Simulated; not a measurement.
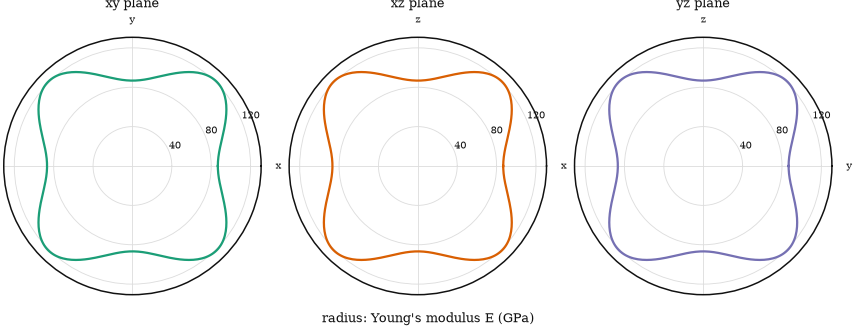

Plotted: Young's modulus as a function of direction in the xy, xz and yz planes for BeTe, space group F-43m (No. 216).

Structure:
```
CELL_PARAMETERS angstrom
0.00000 2.77000 2.77000
2.77000 0.00000 2.77000
2.77000 2.77000 0.00000
ATOMIC_POSITIONS crystal
Te 0.75000 0.75000 0.75000
Be 0.00000 0.00000 0.00000
```

How it was computed, with an electronic-structure code: plane-wave DFT, no spin polarisation; elastic constants in Voigt order on the axes of the given cell. Level: r2SCAN.

k mesh 7×7×7; occupations fixed; potentials built-in PAW; wave cutoff 500 eV; density cutoff 2000 eV; program settings xc grid level 4, xc grid task forces.

Between which limits does E lie over all directions?

Over all directions E runs from 87 to 139 GPa, a ratio of 1.61.

What is E along the Cartesian axes and along their diagonal?

E is 87 GPa along x, y and z alike, and 139 GPa along the body diagonal x + y + z.

Limits of the calculation: cell stressed by over 3 GPa.

The r2SCAN elastic-constant run behind this (2 atoms in its input) took 29 s on 2 threads of Arm Neoverse V1, with a peak memory of 0.5 GiB. Launch command: `dft run input.yaml --threads 2 --pin off --max-ram 5120MiB --backend cpu --events-out ev --progress --plain --runs-dir out`. The host was shared, and the program was a development build.
